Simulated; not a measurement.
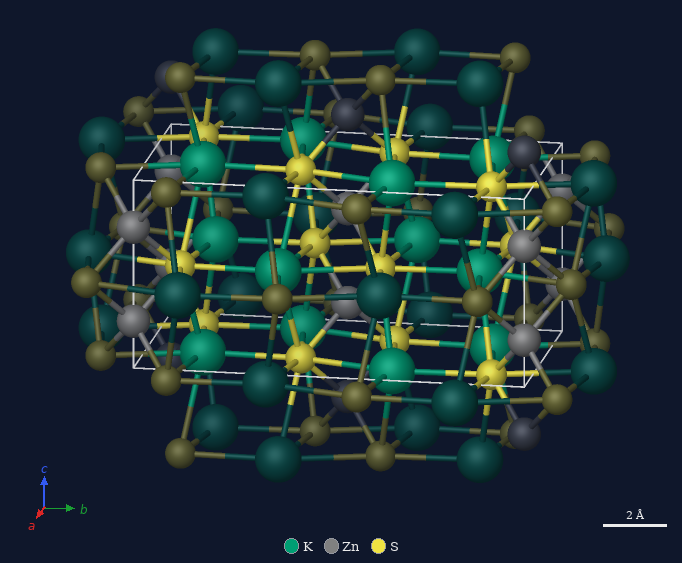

This ball-and-stick model is shown slightly off an axis. One conventional unit cell is outlined, and atoms on its boundary appear in each equivalent place. Outside the box, the atoms bonded to those within are drawn, in fainter colours.

Unit-cell dimensions: a = 6.780 Å, b = 12.726 Å, c = 6.250 Å, α = 90.00°, β = 90.00°, γ = 90.00°.

Connected in the drawing: K–S up to 4.00 Å, S–Zn up to 2.95 Å (cut-off distances).

The composition is K₂ZnS₂.

**What lattice type does the structure have?**

Body-centred orthorhombic.

**Space group?**

Ibam (No. 72), with K on 8j, Zn on 4a and S on 8j.

**Give the coordination environment of Zn.**

Each Zn has four S in a distorted tetrahedral arrangement at about 2.4 Å.

**What is the coordination of S?**

Six K and two Zn (about 3.2 to 3.6 Å to K, 2.4 Å to Zn).

**How do the bonded atoms link up through the crystal?**

With all bonds counted the structure is a three-dimensional framework. Leaving out the bonds to K, what remains is ZnS2 chains along [001].

Its origin is a structure listed in the Materials Project. What is shown is the relaxed result from the program, DFT PBE, scalar-relativistic, plane waves, PAW.

Timing: the PBE cell relaxation behind this (10 atoms in its input) took 2.6 min on one thread of Intel Xeon Platinum 8259CL (Skylake/Cascade Lake), with a peak memory of 0.86 GiB. Launch command: `dft run input.yaml --threads 1 --pin off --max-ram 2560MiB --backend cpu --events-out ev --progress --plain --runs-dir out`. The host was shared, and the program was a development build.
